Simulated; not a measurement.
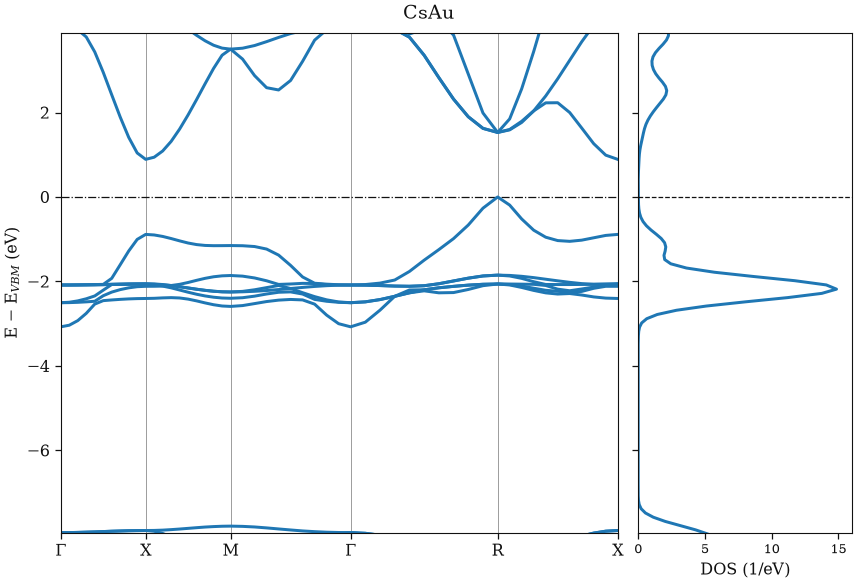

Band structure and density of states. Energies are counted from the top of the valence band. The DOS curve is built from the levels of the k mesh with Gaussians 0.55 eV wide, which also blur the band edges; ripples of that width can come from the mesh.

> Which Bravais lattice do the labels of the path belong to?

A simple cubic lattice: the path Γ–X–M–Γ–R–X runs through the special points of its Brillouin zone.

This input was run:

```yaml
crystal:
  lattice:
    - [4.258, 0.0, 0.0]
    - [0.0, 4.258, 0.0]
    - [0.0, 0.0, 4.258]
  atoms:
    - { symbol: Au, position: [0.0, 0.0, 0.0] }
    - { symbol: Cs, position: [0.5, 0.5, 0.5] }
kpoints:
  mp_grid: { grid: [6, 6, 6] }
  band_path:
    path:
      - [0.0, 0.0, 0.0]
      - [0.0, 0.5, 0.0]
      - [0.5, 0.5, 0.0]
      - [0.0, 0.0, 0.0]
      - [0.5, 0.5, 0.5]
      - [0.0, 0.5, 0.0]
    npoints: 10
scf:
  occupations: { method: fermi_dirac, width: 0.05 }
hamiltonian:
  xc: pbesol
  pseudopotentials: { kind: all_electron, lapw: { basis_error: 0.001 } }
output:
  forces: true
  stress: true
  eigenvalues: true
```

System: CsCl-type CsAu, space group Pm-3m (No. 221), 2 atoms in the cell.

Level of theory: PBEsol, all-electron LAPW, no spin polarisation, no spin-orbit coupling, 6×6×6 k mesh.

> What does the band structure say about the gap?

A semiconductor. The gap along this path is 0.89 eV and indirect, from the valence-band top at R to the conduction-band bottom at X; the smallest direct gap is 1.53 eV, at R.

Spin-orbit coupling is left out, which matters for Au and Cs. LDA, GGA and most meta-GGA functionals understate gaps.

Run time: the PBEsol band structure behind this (2 atoms in its input) needed 16 s of wall time on one thread of Intel Xeon at 2.7 GHz, with a peak memory of 0.31 GiB. Command: `dft run input.yaml --threads 1 --pin off --max-ram 3072MiB --backend cpu --events-out ev --progress --plain --runs-dir out`. The host was shared, and the program was a development build.
